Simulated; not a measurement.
## Geometry relaxation of Fe$_{4}$Bi$_{2}$O$_{9}$ (part 1 of 2)

- system: Fe$_{4}$Bi$_{2}$O$_{9}$ (30 atoms in the cell)
- method: DFT PBE+U, scalar-relativistic, plane waves, PAW, Ueff = 5.3 eV on Fe d

The structure derives from a Materials Project entry. The run did not end well.

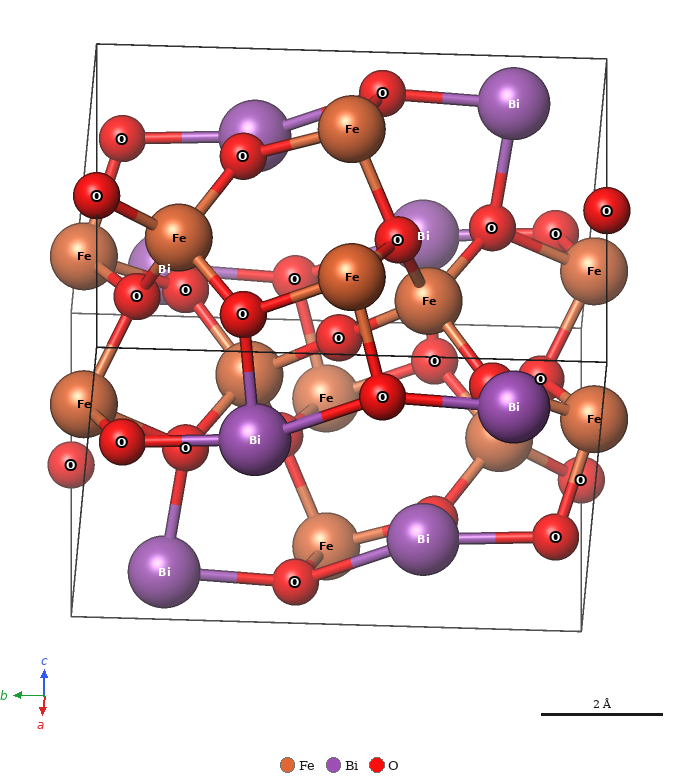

Fig. 1: The input geometry (ball-and-stick view of the cell of the calculation, seen at an oblique angle). An atom can appear more than once, as a periodic image.

## The input
```yaml
crystal:
  lattice:
    - [8.01523517, 0.0, 0.0]
    - [0.0, 8.458261, 0.0]
    - [0.0, 0.0, 6.04583608]
  atoms:
    - { symbol: Fe, position: [0.0, 0.5, 0.25615186], spin: 4.38 }
    - { symbol: Fe, position: [0.5, 0.0, 0.74384814], spin: 4.38 }
    - { symbol: Fe, position: [0.0, 0.5, 0.74384814], spin: 4.38 }
    - { symbol: Fe, position: [0.5, 0.0, 0.25615186], spin: 4.38 }
    - { symbol: Fe, position: [0.8536891, 0.16827004, 0.5], spin: 4.15 }
    - { symbol: Fe, position: [0.1463109, 0.83172996, 0.5], spin: 4.15 }
    - { symbol: Fe, position: [0.3536891, 0.33172996, 0.5], spin: 4.15 }
    - { symbol: Fe, position: [0.6463109, 0.66827004, 0.5], spin: 4.15 }
    - { symbol: Bi, position: [0.67570084, 0.3263272, 0.0] }
    - { symbol: Bi, position: [0.32429916, 0.6736728, 0.0] }
    - { symbol: Bi, position: [0.17570084, 0.1736728, 0.0] }
    - { symbol: Bi, position: [0.82429916, 0.8263272, 0.0] }
    - { symbol: O, position: [0.5, 0.5, 0.5], spin: 0.36 }
    - { symbol: O, position: [0.0, 0.0, 0.5], spin: 0.36 }
    - { symbol: O, position: [0.86869558, 0.29411687, 0.23919507], spin: 0.21 }
    - { symbol: O, position: [0.13130442, 0.70588313, 0.23919507], spin: 0.21 }
    - { symbol: O, position: [0.36869558, 0.20588313, 0.76080493], spin: 0.21 }
    - { symbol: O, position: [0.63130442, 0.79411687, 0.76080493], spin: 0.21 }
    - { symbol: O, position: [0.13130442, 0.70588313, 0.76080493], spin: 0.21 }
    - { symbol: O, position: [0.86869558, 0.29411687, 0.76080493], spin: 0.21 }
    - { symbol: O, position: [0.63130442, 0.79411687, 0.23919507], spin: 0.21 }
    - { symbol: O, position: [0.36869558, 0.20588313, 0.23919507], spin: 0.21 }
    - { symbol: O, position: [0.63093339, 0.09773537, 0.5], spin: 0.38 }
    - { symbol: O, position: [0.36906661, 0.90226463, 0.5], spin: 0.38 }
    - { symbol: O, position: [0.13093339, 0.40226463, 0.5], spin: 0.38 }
    - { symbol: O, position: [0.86906661, 0.59773537, 0.5], spin: 0.38 }
    - { symbol: O, position: [0.65231682, 0.06799255, 0.0], spin: 0.21 }
    - { symbol: O, position: [0.34768318, 0.93200745, 0.0], spin: 0.21 }
    - { symbol: O, position: [0.15231682, 0.43200745, 0.0], spin: 0.21 }
    - { symbol: O, position: [0.84768318, 0.56799255, 0.0], spin: 0.21 }
basis:
  ecutwfc: 420
kpoints:
  mp_grid: { grid: [4, 4, 6] }
hamiltonian:
  xc: pbe
  hubbard: { sites: [{ species: Fe, l: d, u_eff: 5.3 }] }
scf:
  occupations: { method: gaussian, width: 0.02 }
output:
  forces: true
  stress: true
  eigenvalues: true
  populations: true
magnetization:
  spin_polarized: true
relax:
  adjacent_minimum: "off"
  f_tol: 0.005
  max_steps: 80
  cell: { stress_tol: 0.05 }
```

Run on 4 threads of AMD EPYC (Zen 3), 189 GiB of memory available, shared host.

Command:
```bash
dft run input.yaml --threads 4 --pin off --max-ram 9216MiB --backend cpu --events-out ev --progress --plain --runs-dir out
```

## The program's output
```
Warning: where an SCF of this run starts from atoms to list the orders of its open shells, Fe (sites 0, 1, 2, 3, from 0) starts with 4.00 μB on its 3d shell, in the place of the 4.38 μB that the deck gives it: its open shells can hold no more by Hund's first rule. To start from spheres of the given moment, type scf.initial_density.shell_occupations: []
Warning: where an SCF of this run starts from atoms to list the orders of its open shells, Fe (sites 4, 5, 6, 7, from 0) starts with 4.00 μB on its 3d shell, in the place of the 4.15 μB that the deck gives it: its open shells can hold no more by Hund's first rule. To start from spheres of the given moment, type scf.initial_density.shell_occupations: []
Fe: projections on atomic orbitals take those of the free atom [Ne] 3s2 3p6 3d6 4s2, of charge +0.00 (hamiltonian.pseudopotentials.projection_atoms); the dataset's partial waves leave at most 1.1e-6 of an orbital's norm unspanned inside its sphere
Bi: projections on atomic orbitals take those of the free atom [Xe 4f14] 5d10 6s2 6p3, of charge +0.00 (hamiltonian.pseudopotentials.projection_atoms); the dataset's partial waves leave at most 4.7e-5 of an orbital's norm unspanned inside its sphere
O: projections on atomic orbitals take those of the free atom [He] 2s2 2p4, of charge +0.00 (hamiltonian.pseudopotentials.projection_atoms); the dataset's partial waves leave at most 1.9e-8 of an orbital's norm unspanned inside its sphere
Engine: dft, x86_64-unknown-linux-gnu
Pseudopotentials: kind: paw
Pseudopotential: Fe, paw, valence charge 16, recommended cutoff 420 eV (normal), Fe.paw
Pseudopotential: Bi, paw, valence charge 15, recommended cutoff 420 eV (normal), Bi.paw
Pseudopotential: O, paw, valence charge 6, recommended cutoff 420 eV (normal), O.paw
Functional definition: PBE
  parameter kappa = 0.804
  parameter beta = 0.06672455060314922
  exchange = pbe_x(kappa = kappa, mu = beta*pi^2/3)
  correlation = pbe_c(beta = beta)
Crystal: 30 atoms, lattice volume = 409.877 Å³
Basis set: ecut = 420 eV, 7991 PW (Γ), exchange–correlation on 108×120×90 points (8 copies of the dense FFT grid, shifted against one another)
Bands: 201, of which v1, the nominal top of the filled ones, is band 148 counted from 1 (147 counted from 0)
Symmetry: 8 space group operations
Space group: Pbam (ITA 55), of the structure as read, at distance tolerance 7.4e-5 Å
Magnetic group: BNS 55.353 (UNI 451), of the structure as read, at distance tolerance 7.4e-5 Å
k-points: 36 of 96
Non-local potential: Fe, projectors of the file, l = 0: 3, l = 1: 2, l = 2: 3, l = 3: 1
Non-local potential: Bi, projectors of the file, l = 0: 2, l = 1: 2, l = 2: 2, l = 3: 2
Non-local potential: O, projectors of the file, l = 0: 2, l = 1: 2, l = 2: 1
PAW form: soft (Blöchl's): semilocal exchange-correlation on the pseudo side does not see the compensation charge
PAW one-centre angular grid: Fe, 590 points (default); XC on 64 Gauss nodes
PAW one-centre angular grid: Bi, 590 points (default); XC on 64 Gauss nodes
PAW one-centre angular grid: O, 110 points (default); XC on 64 Gauss nodes
Initial density: superposition of atomic densities (chi_scale 0.1, normalization cell, long waves kept (reshape's long-wave potential 0.05 eV rms))
Starting moments: Σ|m| = 38.88 μB on 26 of 30 sites
Initial wavefunctions: pseudopotential atomic-orbital guess
Functional: x = pbe(κ = 0.804, μ = 0.2195149727645171), c = pbe(β = 0.06672455060314922)
SCF iter   1: F=—  HF=-95619.783006 eV  |F-HF|=—  |Δ(HF+E_count)|=         —  Δρ=6.85e-2 (↑6.85e-2 ↓2.95e-2)  dr2=2.37e1  dr2_m=5.44e0  M=40.000 μB ∫|m|=40.000 μB  β_m=1.00  ethr=3.10e-3  ⟨swp⟩=6.1  Hψ=52985  notcnv=0  defer=8
preconditioner: auto → Resta (q_TF=auto, 2.584 Å⁻¹)  ε∞=4.4  [insulator: Δε(μ)=0.429 eV  Ē_g=15.190 eV  σ=0.020 eV  W_gap=1.00  n_scr=124 (ndim 8)  ℏωp=27.9 eV  f_vac=0.020  D(μ)=0.00/eV (n_scr^D=0)  ε∞_Penn≈4.4]
spin=Collinear: Resta preconditioning applied to the charge; magnetization (m = ρ↑ − ρ↓) channel mixes plain (no charge-response kernel on spin).
SCF iter   2: F=—  HF=-95616.597445 eV  |F-HF|=—  |Δ(HF+E_count)|=    3.19e0  Δρ=2.90e-2 (↑2.50e-2 ↓2.90e-2)  dr2=6.47e0  dr2_m=1.32e0  M=40.000 μB ∫|m|=40.015 μB  β_m=0.30  ethr=3.10e-3  ⟨swp⟩=2.5  Hψ=27083  notcnv=0  defer=2053
SCF iter   3: F=—  HF=-95616.768819 eV  |F-HF|=—  |Δ(HF+E_count)|=   1.71e-1  Δρ=1.89e-2 (↑1.77e-2 ↓1.89e-2)  dr2=2.10e0  dr2_m=6.59e-1  M=40.000 μB ∫|m|=40.014 μB  β_m=0.30  ethr=2.19e-3  ⟨swp⟩=2.2  Hψ=17858  notcnv=0  defer=2055
SCF iter   4: F=—  HF=-95617.272228 eV  |F-HF|=—  |Δ(HF+E_count)|=   5.03e-1  Δρ=1.42e-2 (↑1.20e-2 ↓1.42e-2)  dr2=3.89e-1  dr2_m=4.57e-1  M=40.000 μB ∫|m|=40.014 μB  β_m=0.30  ethr=7.08e-4  ⟨swp⟩=3.1  Hψ=24840  notcnv=0  defer=2038
SCF iter   5: F=—  HF=-95617.618565 eV  |F-HF|=—  |Δ(HF+E_count)|=   3.46e-1  Δρ=1.13e-2 (↑8.18e-3 ↓1.13e-2)  dr2=8.37e-2  dr2_m=3.47e-1  M=40.000 μB ∫|m|=40.015 μB  β_m=0.30  ethr=1.31e-4  ⟨swp⟩=2.3  Hψ=22396  notcnv=0  defer=2022
SCF iter   6: F=—  HF=-95617.757213 eV  |F-HF|=—  |Δ(HF+E_count)|=   1.39e-1  Δρ=7.65e-3 (↑6.57e-3 ↓7.65e-3)  dr2=2.63e-2  dr2_m=1.85e-1  M=40.000 μB ∫|m|=40.014 μB  β_m=0.30  ethr=2.83e-5  ⟨swp⟩=2.0  Hψ=17465  notcnv=0  defer=2022
SCF iter   7: F=—  HF=-95617.836206 eV  |F-HF|=—  |Δ(HF+E_count)|=   7.90e-2  Δρ=5.56e-3 (↑5.56e-3 ↓3.96e-3)  dr2=9.97e-3  dr2_m=8.44e-2  M=40.000 μB ∫|m|=40.013 μB  β_m=0.30  ethr=8.89e-6  ⟨swp⟩=2.1  Hψ=25815  notcnv=0  defer=2023
SCF iter   8: F=—  HF=-95617.873467 eV  |F-HF|=—  |Δ(HF+E_count)|=   3.73e-2  Δρ=4.07e-3 (↑3.66e-3 ↓4.07e-3)  dr2=1.89e-3  dr2_m=5.57e-2  M=40.000 μB ∫|m|=40.013 μB  β_m=0.30  ethr=3.37e-6  ⟨swp⟩=2.0  Hψ=24196  notcnv=0  defer=2023
Mixer restart at iter 8: flushing history
spin-set hold released at iteration 8 (site moments contracting): the magnetisation degrees of freedom join the quasi-Newton model from the next iteration; the mixer history was flushed
SCF iter   9: F=—  HF=-95617.895152 eV  |F-HF|=—  |Δ(HF+E_count)|=   2.17e-2  Δρ=3.01e-3 (↑2.79e-3 ↓3.01e-3)  dr2=1.11e-3  dr2_m=3.13e-2  M=40.000 μB ∫|m|=40.013 μB  β_m=0.65  ethr=6.39e-7  ⟨swp⟩=2.1  Hψ=22294  notcnv=0  defer=2023
SCF iter  10: F=—  HF=-95617.922991 eV  |F-HF|=—  |Δ(HF+E_count)|=   2.78e-2  Δρ=5.35e-4 (↑1.88e-4 ↓5.35e-4)  dr2=1.89e-3  dr2_m=2.36e-4  M=40.000 μB ∫|m|=40.012 μB  β_m=0.66  ethr=3.76e-7  ⟨swp⟩=2.8  Hψ=25778  notcnv=0  defer=2023
SCF iter  11: F=—  HF=-95617.922819 eV  |F-HF|=—  |Δ(HF+E_count)|=   1.72e-4  Δρ=2.45e-4 (↑1.99e-4 ↓2.45e-4)  dr2=3.36e-4  dr2_m=5.01e-5  M=40.000 μB ∫|m|=40.011 μB  β_m=0.66  ethr=3.76e-7  ⟨swp⟩=2.0  Hψ=23159  notcnv=0  defer=2023
SCF iter  12: F=—  HF=-95617.922813 eV  |F-HF|=—  |Δ(HF+E_count)|=   5.56e-6  Δρ=1.23e-4 (↑7.46e-5 ↓1.23e-4)  dr2=5.96e-5  dr2_m=1.30e-5  M=40.000 μB ∫|m|=40.011 μB  β_m=0.83  ethr=1.13e-7  ⟨swp⟩=2.0  Hψ=17875  notcnv=0  defer=2023
SCF iter  13: F=—  HF=-95617.922831 eV  |F-HF|=—  |Δ(HF+E_count)|=   1.74e-5  Δρ=5.97e-5 (↑5.30e-5 ↓5.97e-5)  dr2=3.35e-5  dr2_m=1.82e-6  M=40.000 μB ∫|m|=40.011 μB  β_m=0.67  ethr=2.01e-8  ⟨swp⟩=2.1  Hψ=23619  notcnv=0  defer=2023
SCF iter  14: F=—  HF=-95617.922825 eV  |F-HF|=—  |Δ(HF+E_count)|=   6.00e-6  Δρ=1.39e-5 (↑9.39e-6 ↓1.39e-5)  dr2=1.45e-6  dr2_m=1.54e-7  M=40.000 μB ∫|m|=40.011 μB  β_m=0.66  ethr=1.13e-8  ⟨swp⟩=2.0  Hψ=22519  notcnv=0  defer=2023
SCF iter  15: F=—  HF=-95617.922825 eV  |F-HF|=—  |Δ(HF+E_count)|=   1.55e-7  Δρ=3.88e-6 (↑3.54e-6 ↓3.88e-6)  dr2=1.71e-7  dr2_m=8.77e-9  M=40.000 μB ∫|m|=40.011 μB  β_m=0.67  ethr=4.91e-10  ⟨swp⟩=2.0  Hψ=19217  notcnv=0  defer=2023
iter 16 did not close the SCF: its close was put off until two iterations running show no level that it waits for move by more than its bar (scf_convergence_deferred on its scf_iter line)
SCF iter  16: F=-95617.922825 eV  HF=-95617.922825 eV  |F-HF|=5.78e-9  |Δ(HF+E_count)|=   6.70e-8  Δρ=2.32e-6 (↑1.52e-6 ↓2.32e-6)  dr2=5.30e-8  dr2_m=1.98e-9  M=40.000 μB ∫|m|=40.011 μB  β_m=0.83  ethr=3.38e-11  ⟨swp⟩=11.7  Hψ=64990  notcnv=0
iter 17 did not close the SCF: its close was put off until two iterations running show no level that it waits for move by more than its bar (scf_convergence_deferred on its scf_iter line)
SCF iter  17: F=-95617.922825 eV  HF=-95617.922825 eV  |F-HF|=1.62e-8  |Δ(HF+E_count)|=   2.01e-8  Δρ=1.39e-6 (↑1.26e-6 ↓1.39e-6)  dr2=2.30e-8  dr2_m=1.60e-10  M=40.000 μB ∫|m|=40.011 μB  β_m=0.70  ethr=1.79e-11  ⟨swp⟩=1.9  Hψ=34611  notcnv=0
SCF iter  18: F=-95617.922825 eV  HF=-95617.922825 eV  |F-HF|=5.82e-11  |Δ(HF+E_count)|=   2.85e-9  Δρ=6.18e-7 (↑2.56e-7 ↓6.18e-7)  dr2=2.49e-9  dr2_m=3.56e-10  M=40.000 μB ∫|m|=40.011 μB  ethr=7.76e-12  ⟨swp⟩=2.0  Hψ=36713  notcnv=0
SCF 1 converged in 18 iterations: F = -95617.922825 eV  dr2 = 2.49e-9
  greatest PAW one-centre occupation: 1.002 electrons in one spin orbital (limit 2), on the Fe atom at site 3 (counted from 0), in its partial waves of l = 1
relax step   1: F+E_penalty+E_count = -95617.92282485 eV  Δ(F+E_penalty+E_count) = +0.000e0 eV  max|allowed force component| = 2.196e-1 eV/Å  Δτ_max = 0.0000 Å  P = +6.032 GPa  Ω = 409.877 Å³  (18 SCF iters, dr2 threshold 1.00e-7 eV, accepted)
Crystal: 30 atoms, lattice volume = 428.047 Å³
Basis set: ecut = 420 eV, 8367 PW (Γ), exchange–correlation on 108×120×90 points (8 copies of the dense FFT grid, shifted against one another)
Initial density: handed on by an earlier stage of this run
Starting moments: Σ|m| = 38.88 μB on 26 of 30 sites; this step starts from the density that it was given
Initial wavefunctions: those handed on with the density
iter 1 solved again at ethr=3.55e-5 eV; its pass at ethr=3.10e-3 eV (dr2=1.05e-1 eV) is discarded
SCF iter   1: F=—  HF=-95618.164942 eV  |F-HF|=—  |Δ(HF+E_count)|=         —  Δρ=3.35e-3 (↑3.35e-3 ↓3.02e-3)  dr2=1.06e-1  dr2_m=7.44e-3  M=40.000 μB ∫|m|=40.016 μB  β_m=0.30  ethr=3.55e-5  ⟨swp⟩=3.9  Hψ=65024  notcnv=0
preconditioner: auto → Resta (q_TF=auto, 2.566 Å⁻¹)  ε∞=4.2  [insulator: Δε(μ)=1.806 eV  Ē_g=15.188 eV  σ=0.020 eV  W_gap=1.00  n_scr=128 (ndim 8)  ℏωp=27.3 eV  f_vac=0.115  D(μ)=0.00/eV (n_scr^D=0)  ε∞_Penn≈4.2]
spin=Collinear: Resta preconditioning applied to the charge; magnetization (m = ρ↑ − ρ↓) channel mixes plain (no charge-response kernel on spin).
SCF iter   2: F=—  HF=-95618.151230 eV  |F-HF|=—  |Δ(HF+E_count)|=   1.37e-2  Δρ=2.00e-3 (↑2.00e-3 ↓1.93e-3)  dr2=3.60e-2  dr2_m=3.51e-3  M=40.000 μB ∫|m|=40.015 μB  β_m=0.48  ethr=3.55e-5  ⟨swp⟩=2.5  Hψ=21090  notcnv=0
SCF iter   3: F=—  HF=-95618.150526 eV  |F-HF|=—  |Δ(HF+E_count)|=   7.04e-4  Δρ=8.02e-4 (↑6.89e-4 ↓8.02e-4)  dr2=5.06e-3  dr2_m=4.47e-4  M=40.000 μB ∫|m|=40.013 μB  β_m=0.55  ethr=1.22e-5  ⟨swp⟩=2.1  Hψ=26644  notcnv=0
SCF iter   4: F=—  HF=-95618.151664 eV  |F-HF|=—  |Δ(HF+E_count)|=   1.14e-3  Δρ=2.70e-4 (↑2.36e-4 ↓2.70e-4)  dr2=1.09e-3  dr2_m=2.26e-5  M=40.000 μB ∫|m|=40.013 μB  β_m=0.57  ethr=1.71e-6  ⟨swp⟩=2.0  Hψ=24671  notcnv=0
SCF iter   5: F=—  HF=-95618.151984 eV  |F-HF|=—  |Δ(HF+E_count)|=   3.20e-4  Δρ=1.79e-4 (↑9.95e-5 ↓1.79e-4)  dr2=3.18e-4  dr2_m=1.67e-5  M=40.000 μB ∫|m|=40.012 μB  β_m=0.66  ethr=3.68e-7  ⟨swp⟩=2.4  Hψ=21828  notcnv=0
SCF iter   6: F=—  HF=-95618.152108 eV  |F-HF|=—  |Δ(HF+E_count)|=   1.24e-4  Δρ=9.50e-5 (↑8.17e-5 ↓9.50e-5)  dr2=1.16e-4  dr2_m=2.15e-6  M=40.000 μB ∫|m|=40.012 μB  β_m=0.58  ethr=1.07e-7  ⟨swp⟩=2.0  Hψ=20212  notcnv=0
SCF iter   7: F=—  HF=-95618.152118 eV  |F-HF|=—  |Δ(HF+E_count)|=   1.03e-5  Δρ=2.39e-5 (↑2.20e-5 ↓2.39e-5)  dr2=6.97e-6  dr2_m=3.53e-7  M=40.000 μB ∫|m|=40.012 μB  β_m=0.75  ethr=3.91e-8  ⟨swp⟩=2.0  Hψ=20205  notcnv=0
SCF iter   8: F=—  HF=-95618.152129 eV  |F-HF|=—  |Δ(HF+E_count)|=   1.04e-5  Δρ=1.97e-5 (↑1.36e-5 ↓1.97e-5)  dr2=4.13e-6  dr2_m=7.74e-8  M=40.000 μB ∫|m|=40.012 μB  β_m=0.64  ethr=1.01e-9  ⟨swp⟩=7.1  Hψ=57579  notcnv=0
iter 9 did not close the SCF: its close was put off until two iterations running show no level that it waits for move by more than its bar (scf_convergence_deferred on its scf_iter line)
SCF iter   9: F=-95618.152129 eV  HF=-95618.152129 eV  |F-HF|=1.47e-7  |Δ(HF+E_count)|=   2.71e-7  Δρ=5.25e-6 (↑3.61e-6 ↓5.25e-6)  dr2=3.61e-7  dr2_m=1.18e-8  M=40.000 μB ∫|m|=40.013 μB  β_m=0.78  ethr=1.01e-9  ⟨swp⟩=4.5  Hψ=47908  notcnv=0
SCF iter  10: F=-95618.152129 eV  HF=-95618.152129 eV  |F-HF|=1.78e-8  |Δ(HF+E_count)|=   2.59e-7  Δρ=2.02e-6 (↑1.66e-6 ↓2.02e-6)  dr2=6.22e-8  dr2_m=8.54e-10  M=40.000 μB ∫|m|=40.013 μB  ethr=1.22e-10  ⟨swp⟩=1.0  Hψ=34848  notcnv=0
SCF 2 converged in 10 iterations: F = -95618.152129 eV  dr2 = 6.22e-8
relax step   2: F+E_penalty+E_count = -95618.15212942 eV  Δ(F+E_penalty+E_count) = -2.293e-1 eV  max|allowed force component| = 3.076e-1 eV/Å  Δτ_max = 0.0488 Å  P = +0.833 GPa  Ω = 428.047 Å³  energy of the carried Pulay correction = -6.374e-2 eV  (10 SCF iters, dr2 threshold 3.00e-6 eV, accepted)
Crystal: 30 atoms, lattice volume = 429.923 Å³
Basis set: ecut = 420 eV, 8427 PW (Γ), exchange–correlation on 108×120×90 points (8 copies of the dense FFT grid, shifted against one another)
iter 1 solved again at ethr=2.35e-6 eV; its pass at ethr=3.10e-3 eV (dr2=6.95e-3 eV) is discarded
```

The PBE+U cell relaxation behind this (30 atoms in its input) was stopped at its time limit after 29 min of wall time on 4 threads of AMD EPYC (Zen 3). The machine was shared with other jobs. The program was a development build.
